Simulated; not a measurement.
System: C, space group Fd-3m (No. 227).

Structure:
```
CELL_PARAMETERS angstrom
3.57148 0.00000 0.00000
0.00000 -3.57148 0.00000
0.00000 0.00000 -3.57148
ATOMIC_POSITIONS crystal
C 0.50000 0.00000 0.00000
C 0.00000 0.50000 0.00000
C 0.00000 0.00000 0.50000
C 0.50000 0.50000 0.50000
C 0.75000 0.75000 0.75000
C 0.25000 0.25000 0.75000
C 0.25000 0.75000 0.25000
C 0.75000 0.25000 0.25000
```

How it was computed, with an electronic-structure code: one atom of a crystal moved along a line, all else fixed, by plane-wave density functional theory with PAW datasets, free energies less that of the undisturbed cell; scalar-relativistic. Level: PBE, no spin polarisation.

wave cutoff 420 eV; k mesh 6×6×6; occupations Gaussian; smearing width 0.05 eV; k shift (0, 0, 0) (mesh steps); start relaxed; moved atom 1; direction (0, 0, 1) (Cartesian unit vector).

The points at displacement −0.075, −0.025, 0.05 and 0.1 follow from computed ones by symmetry.

What does the calculation give for the energy change against displacement? The displacement takes the values −0.1000, −0.0750, −0.0500, −0.0250, 0.0000, 0.0125, 0.0250, 0.0375, 0.0500, 0.0625, 0.0750, 0.0875, 0.1000 Å.

The energy rises on both sides of the starting structure, which is therefore a minimum along this path. The energy change is 0.2187 eV/cell at displacement −0.1000 Å and 0.2187 eV/cell at 0.1000 Å; the lowest computed point is at displacement 0.0000 Å (0.0000 eV/cell). The harmonic force constant k (E = k x²/2 near the start) is 43.9 eV/Å².

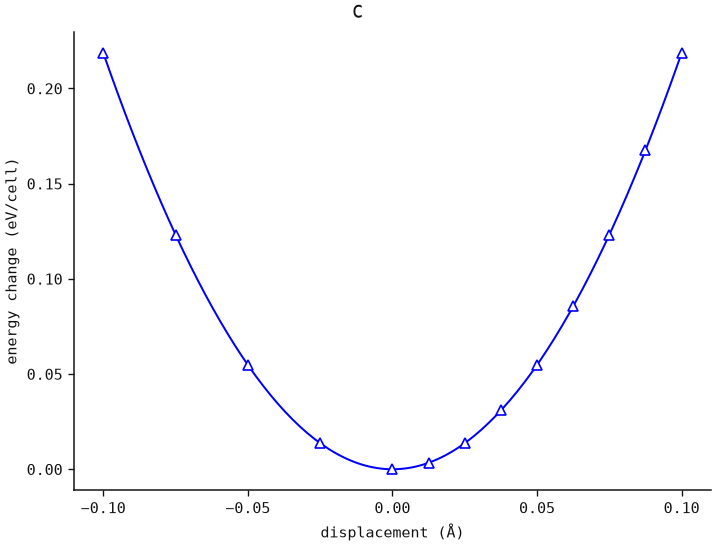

Run times: 9 of the runs behind this (PBE single point; inputs of 8 atoms) took 1.4 to 5.9 s of wall time each (median 4.6 s), on one thread of Arm Neoverse V2. Launch command: `dft run input.yaml --threads 1 --pin off --max-ram 2560MiB --backend cpu --events-out ev --progress --plain --runs-dir out`. The hosts were shared with other jobs. The program was a development build.
